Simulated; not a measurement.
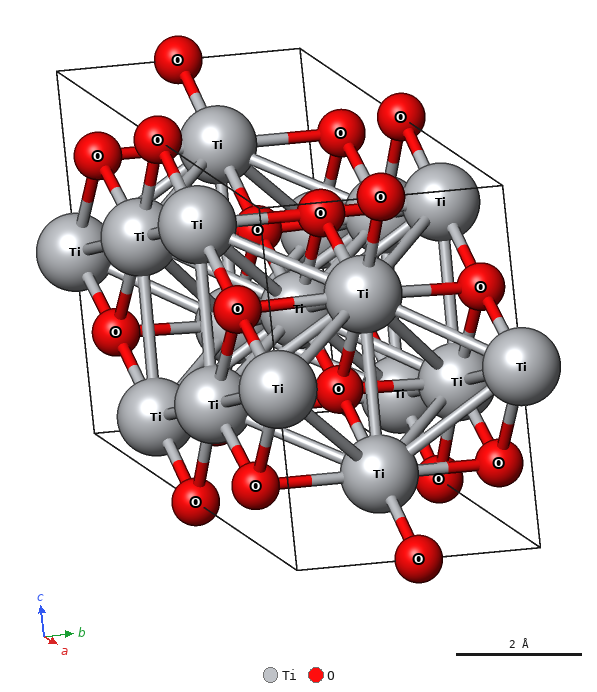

This is crystalline TiO (set up in C2/m). The picture is a ball-and-stick view of the conventional cell (2 times the calculation's cell), seen slightly off an axis. Lengths and directions refer to the drawn axes.

Theory: DFT PBE, scalar-relativistic, plane waves, PAW. Settings: plane-wave cutoff 420 eV; k-point mesh 10 × 10 × 6; occupations gaussian; smearing width 0.1 eV; no spin polarisation.

Now this is done to it. The volume is changed by −3.0 %. The cell's shape and the atoms are relaxed at that volume.

Predict the response.

Cell: a 9.327 → 9.235 Å (−1.0 %), b 4.166 → 4.130 Å (−0.9 %), c 5.844 → 5.775 Å (−1.2 %). Volume −3.0 %. The largest moves relative to the cell, 0.021 Å, are those of O atoms. By element the largest moves are O 0.021 Å, Ti 0.011 Å. Near-neighbour distances before and after: Ti–Ti 3.125 → 3.079 to 3.083 Å, Ti–Ti 2.896 → 2.859 Å, Ti–Ti 3.026 → 2.994 Å, Ti–Ti 2.952 → 2.920 Å. The space group stays C2/m (No. 12). The energy rises by 6.2 meV per atom. The pressure goes from 0.0 to 6.3 GPa. It is metallic before and after.

Wall-clock times with 10 atoms in the input: PBE fixed-volume relaxation, 98 s; PBE single point, 2.2 min. They ran on 2 threads of Intel Xeon Platinum 8488C (Sapphire Rapids). This isn't a like-for-like benchmark. The hosts were shared, so the times are rough. The program was a development build.
